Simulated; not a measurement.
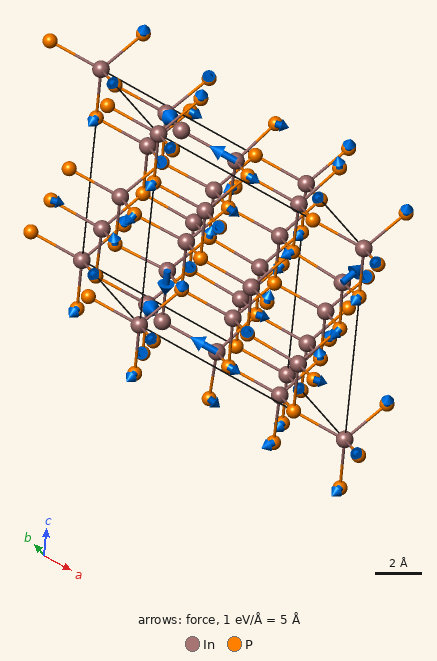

Starting geometry of a defect cell of composition In$_{17}$P$_{15}$ (cell charge −1) with the computed forces as blue arrows. Style: ball-and-stick. Shown: the cell of the calculation, slightly off an axis.

Case: In on a P site (d), charge -1, atoms relaxed at the host's cell.

All numbers below come from DFT PBE, scalar-relativistic, plane waves, PAW. Settings: plane-wave cutoff 420 eV; k-point mesh 2 × 2 × 2; occupations gaussian; smearing width 0.02 eV; collinear spin; atoms relaxed in a fixed cell; force threshold 0.025 eV/Å; at most 45 steps.

Is this structure relaxed? If not, where do the atoms go?

It isn't relaxed: the largest force vector, on In atoms, is 0.27 eV/Å. The atoms end up moving mostly along the starting forces (cosine between the two patterns 0.89). After 2 accepted moves (3 points after the start) the energy has fallen by 26.5 meV per cell of the calculation. Largest force component: 0.15 eV/Å at the start, 0.01 eV/Å at the end. 1 step only repeated the SCF at the same geometry. The largest moves, 0.036 Å, are those of In atoms. By element the largest moves are In 0.036 Å, P 0.014 Å. The cell stays as it was. Some distances before and after: In–In 2.743 → 2.707 Å, In–P 2.568 → 2.581 Å, In–P 2.570 → 2.559 Å.

Limits of the set-up: the cell is charged, on a uniform background, and energies carry no finite-size correction.

Time and hardware: the PBE relaxation behind this (32 atoms in its input) needed 72 s (wall time) on 4 threads of Arm Neoverse V2, with a peak memory of 3.1 GiB. Launch command: `dft run input.yaml --threads 4 --pin off --max-ram 8192MiB --backend cpu --events-out ev --progress --plain --runs-dir out`. The machine was shared, and the program was a development build.
